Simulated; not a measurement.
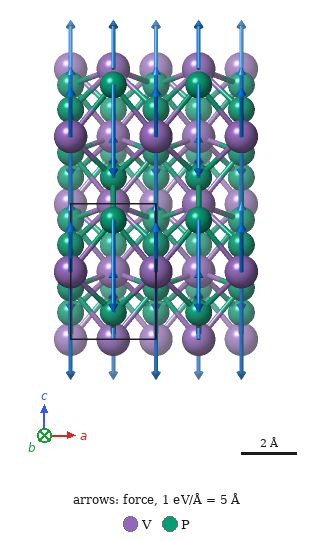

Starting geometry of solid VP$_{2}$ (a generated structure, set up in Cmc2_1) (coarse preliminary run) with the computed forces as blue arrows. The picture is a ball-and-stick view of the conventional cell (2 times the calculation's cell), repeated 2 × 1 × 2 with one cell outlined, seen along the b axis. Lengths and directions refer to the drawn axes.

Case: Mo → V on all its sites, cell and atoms relaxed.

These are results of an electronic-structure code, DFT PBE, scalar-relativistic, plane waves, PAW, not measurements.

The input:
```yaml
crystal:
  lattice:
    - [1.5778893384, -5.6022467438, 0.0]
    - [1.5778893384, 5.6022467438, 0.0]
    - [0.0, 0.0, 4.9984029913]
  atoms:
    - { symbol: V, position: [0.9066659498, 0.0933340502, 0.4983799544], spin: 0.44 }
    - { symbol: V, position: [0.0933340502, 0.9066659498, 0.9983799544], spin: 0.44 }
    - { symbol: P, position: [0.5694043855, 0.4305956145, 0.3800141995] }
    - { symbol: P, position: [0.4305956145, 0.5694043855, 0.8800141995] }
    - { symbol: P, position: [0.2981364862, 0.7018635138, 0.1966068561] }
    - { symbol: P, position: [0.7018635138, 0.2981364862, 0.6966068561] }
basis:
  ecutwfc: 420
kpoints:
  mp_grid: { grid: [6, 6, 4] }
hamiltonian:
  xc: pbe
scf:
  occupations: { method: gaussian, width: 0.1 }
output:
  forces: true
  stress: true
  eigenvalues: true
  populations: true
magnetization:
  spin_polarized: true
relax:
  adjacent_minimum: "off"
  f_tol: 0.05
  max_steps: 60
  cell: { stress_tol: 0.5 }
```

Run as
```bash
dft run input.yaml --threads 2 --pin off --max-ram 5120MiB --backend cpu --events-out ev --progress --plain --runs-dir out
```

Is this structure relaxed? If not, where do the atoms go?

Answer. It isn't relaxed: the largest force vector, on P atoms, is 0.72 eV/Å. The atoms end up moving mostly along the starting forces (cosine between the two patterns 0.90). The largest moves relative to the cell, 0.044 Å, are those of P3 and P4. P3 goes roughly along −c. Largest moves by element: P 0.044 Å, V 0.030 Å. The volume changes by −4.9 %, with a 3.156 → 3.094 Å (−2.0 %), b 11.204 → 11.028 Å (−1.6 %), c 4.998 → 4.925 Å (−1.5 %). Some distances before and after: V1–P4 2.490 → 2.397 Å, V1–P3 2.483 → 2.448 Å, V1–P5 2.499 → 2.468 Å, V1–P6 2.499 → 2.477 Å. Bond angles that change, for instance: V2–P4–P5 109.2° → 106.8°. The space group stays Cmc2_1 (No. 36). Over 3 accepted moves (4 points after the start) the energy falls by 22.6 meV per atom. Largest force component: 0.68 eV/Å at the start, 0.019 eV/Å at the end. Pressure: −5.96 GPa at the start and 0.15 GPa at the end. At 1 point the geometry stayed and the basis and grid were re-selected for the new cell (energy shift of 0.2 meV per atom at most each time). The run took 73 s on 2 threads of Intel(R) Xeon(R) Platinum 8259CL CPU @ 2.50GHz (Skylake/Cascade Lake) (shared host), peak memory 0.52 GiB.
